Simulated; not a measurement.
Input

```
crystal:
  lattice:
    - [3.6646491387, 0.0, 0.0]
    - [-1.8323245694, 3.1736792501, 0.0]
    - [0.0, 0.0, 23.4365428996]
  atoms:
    - { symbol: S, position: [0.0, 0.0, 0.1920078409] }
    - { symbol: Sn, position: [0.3333333333, 0.6666666667, 0.2553340252] }
    - { symbol: S, position: [0.6666666667, 0.3333333333, 0.3186592614] }
    - { symbol: S, position: [0.6666666667, 0.3333333333, 0.4803725318] }
    - { symbol: Sn, position: [1.0, 1.0, 0.5436987161] }
    - { symbol: S, position: [1.3333333333, 0.6666666667, 0.6070239523] }
basis:
  ecutwfc: 420
kpoints:
  mp_grid: { grid: [9, 9, 1] }
hamiltonian:
  xc: pbe
  dispersion: d3bj
scf:
  occupations: { method: gaussian, width: 0.05 }
output:
  forces: true
  eigenvalues: true
  write_density: true
  write_potential: true
  elf: true
  volumetric_format: npy
efield:
  axis: 3
  dipole_correction: true
  ramp_width: 0.04
```

Launched as:

```sh
dft run input.yaml --threads 4 --pin off --max-ram 12288MiB --backend cpu --events-out ev --progress --plain --runs-dir out
```

A point of a scan over the structure, not its minimum.

Level of theory: DFT PBE+D3(BJ), scalar-relativistic, plane waves, PAW.

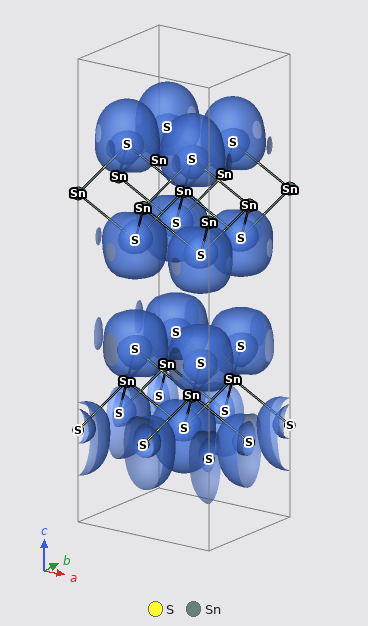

SnS2 (slab). Isosurface of the electron localisation function at 0.75 (blue), seen slightly off an axis. Core shells and regions of very low density are left out. Sticks mark near contacts.

Core electrons are frozen (PAW), and the valence fields are smoothed inside the atomic spheres.

**What do the ELF domains correspond to?**

At this value the surface marks out four regions wrapped around S (the valence shell of each), counted in one cell of 6 atoms. Counts are for one cell; the picture repeats the cell along the surface. Along the contacts the grid gives the following. Sn–S (2.58 Å): the ELF peaks at about 0.85 in the valence shell of S, 0.8 Å from its nucleus, and is about 0.55 at the midpoint.

Cost: the PBE+D3(BJ) single point behind this (6 atoms in its input) needed 7.8 s on 4 threads of Arm Neoverse N1, with a peak memory of 0.57 GiB. The host was shared, so the time is rough. The program was a development build.
